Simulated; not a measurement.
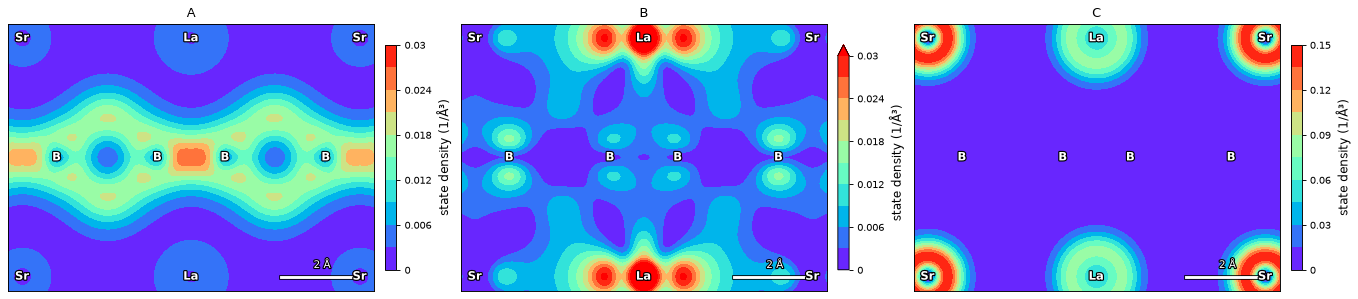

SrLaB$_{12}$: densities of the states in three energy windows, on the (11̄0) plane of the conventional cell.

Space group P4/mmm. The cell comes from a database of computed structures, not from a measurement.

All numbers below come from DFT PBE, scalar-relativistic, plane waves, PAW.

In a PAW calculation such maps are meaningful between the atoms, not at the nuclei.

Question: Match the panels to the energy ranges (zero at the Fermi level): −17.7 to −16.7 eV, −10.3 to −6.9 eV and −1.2 to 0.0 eV.

Answer: Panel A: −10.3 to −6.9 eV, the lower third of the occupied valence band, mainly B 2p (55 %) and B 2s (35 %).
Panel B: −1.2 to 0.0 eV, the filled states just under the Fermi level, mainly B 2p (60 %) and La 5d (30 %).
Panel C: −17.7 to −16.7 eV, a separate group of bands (semicore or deep states), mainly Sr 4p (45 %) and La 5p (45 %).
The characters are Löwdin shares on a minimal set of atomic orbitals. At the bottom of an sp band the diffuse p orbitals of such a set take a share of s-like charge between the atoms, so the p share there is overstated.

Cost: of two timed runs behind this (inputs of 14 atoms), the shorter took 12 s of wall time and the longer 55 s, on 4 threads of Arm Neoverse N1. Launch command: `dft run input.yaml --threads 4 --pin off --max-ram 8192MiB --backend cpu --events-out ev --progress --plain --runs-dir out`. The hosts were shared with other jobs. The program was a development build.
